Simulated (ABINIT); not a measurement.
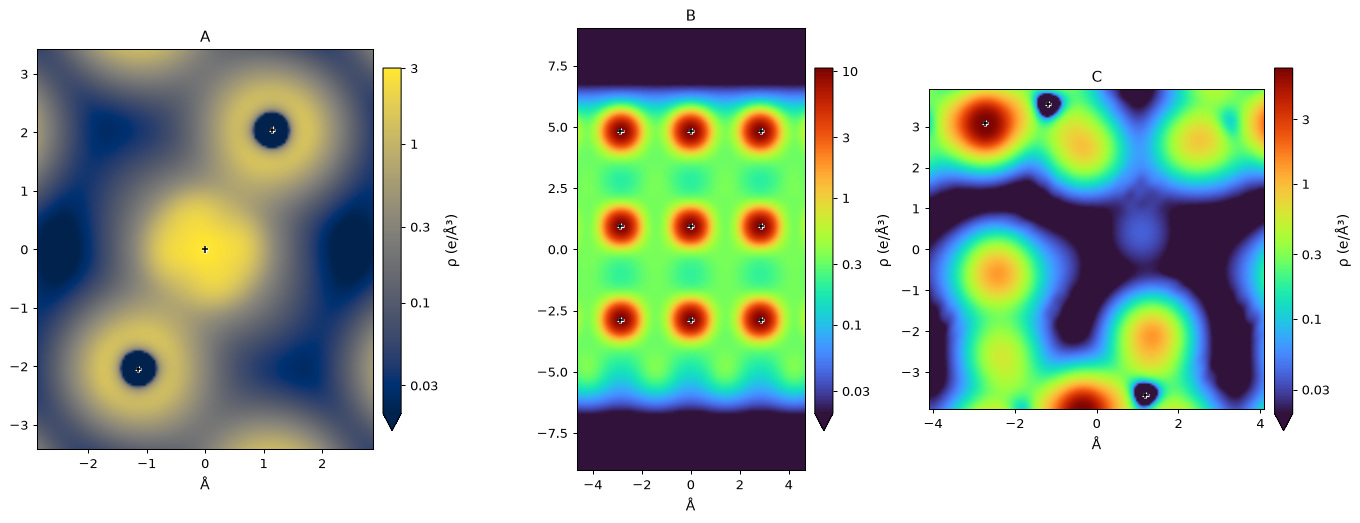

The valence charge density (pseudo) of 3 systems, each on a plane through atoms (crosses mark nuclei in the plane).

Method: Kohn-Sham DFT of a periodic cell, PBE, JTH PAW PBE v2.0 in ABINIT.

System 1: PtS$_{2}$, the (110) plane of the conventional cell. Space group P-3m1; not relaxed (largest force 1.4 eV/Å); computed pressure about 12 GPa in this cell.

```
Pt S
1.0
     3.54320    0.00000    0.00000
    -1.77160    3.06850    0.00000
     0.00000    0.00000    5.03880
Pt S
1 2
Direct
  0.00000 0.00000 0.00000
  0.66667 0.33333 0.77300
  0.33333 0.66667 0.22700
```

System 2: SiO$_{2}$, the (111) plane of the conventional cell. Space group P6₄22; a cell that goes back to a database of computed crystals (as listed there, or changed since), not necessarily the ambient phase; computed pressure about 3 GPa in this cell.

System 3: W (slab), the (010) plane of the calculation cell, a cut from vacuum to vacuum. 

```
W
1.0
     2.87085    0.00000    0.00000
     0.00000    2.87085    0.00000
     0.00000    0.00000   25.15000
W
6
Cartesian
  1.4354 1.4354 7.7459
  0.0000 0.0000 9.6968
  1.4354 1.4354 11.6326
  0.0000 0.0000 13.5174
  1.4354 1.4354 15.4532
  0.0000 0.0000 17.4041
```

**Which map belongs to which system?**

Panel A is system 1, PtS$_{2}$: the plane holds Pt and S. Pt–S (2.34 Å): ρ is about 0.69 e/Å³ halfway. Panel B is system 3, W: the plane holds W. W–W (2.87 Å): ρ is about 0.34 e/Å³ halfway. Panel C is system 2, SiO$_{2}$: the plane holds Si and O. Si–O (1.61 Å): ρ at the midpoint is about 1.3 e/Å³.

Timing: 3 timed runs behind this needed 52 s to 2.2 min of wall time each, on 1 to 4 threads or MPI ranks of Arm Neoverse V1 or Arm Neoverse V2. Launch command of the longest: `mpirun --bind-to none -np 4 abinit run.abi > log 2>&1`. The hosts were shared with other jobs.
